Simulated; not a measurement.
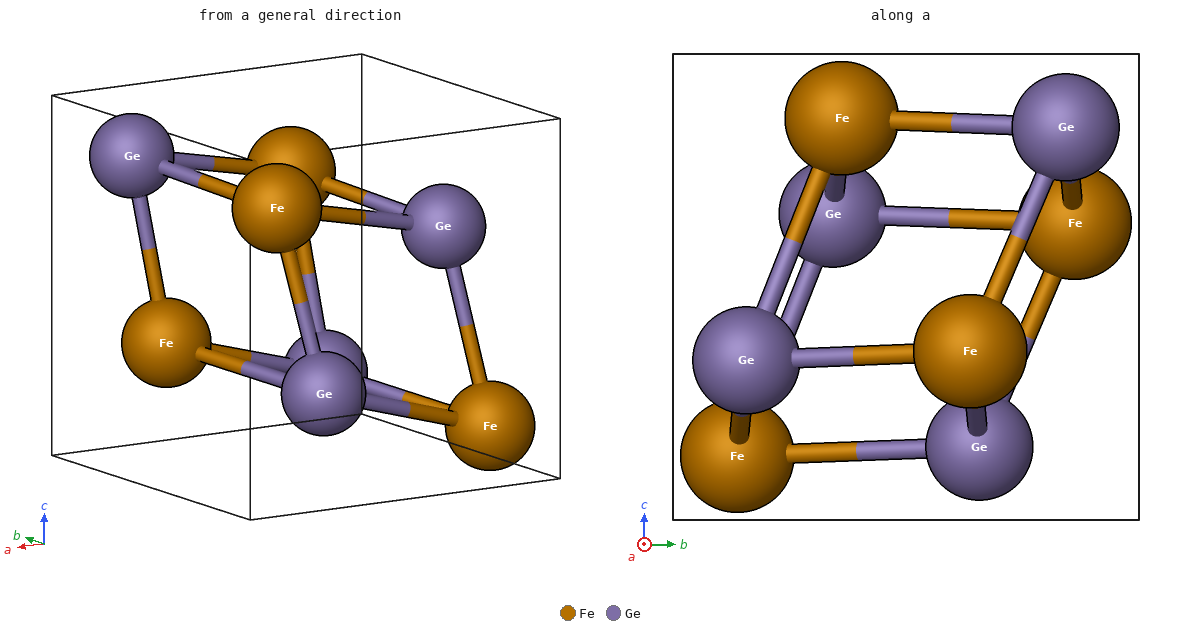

This ball-and-stick model is shown from a general direction and along the a axis. The parallelepiped is the conventional unit cell.

Cell constants: a = 4.568 Å, b = 4.568 Å, c = 4.568 Å, α = 90.00°, β = 90.00°, γ = 90.00°.

Question: What is the chemical formula?

Answer: FeGe. The cell holds 4 Fe, 4 Ge, counting shared atoms by their share.

Question: Name the space group.

Answer: P2_13 (No. 198), with Fe on 4a and Ge on 4a.

Question: What is the topology of the bonding, in broad terms?

Answer: The bonds build a three-dimensional framework.

Provenance: a structure as deposited in the Crystallography Open Database. The cell was then strained or its atoms displaced on purpose. The atoms were relaxed in a fixed cell with DFT PBE, scalar-relativistic, plane waves, PAW.

At this level of theory the cell isn't at rest (compressed, at 12 GPa), so its distances can differ from those at equilibrium, the more so the softer the solid.

Cost: the PBE relaxation behind this (8 atoms in its input) needed 4.2 min (wall time) on 2 threads of Intel Xeon at 2.5 GHz (Skylake/Cascade Lake), with a peak memory of 0.78 GiB. The host was shared, so the time is rough. The program was a development build.
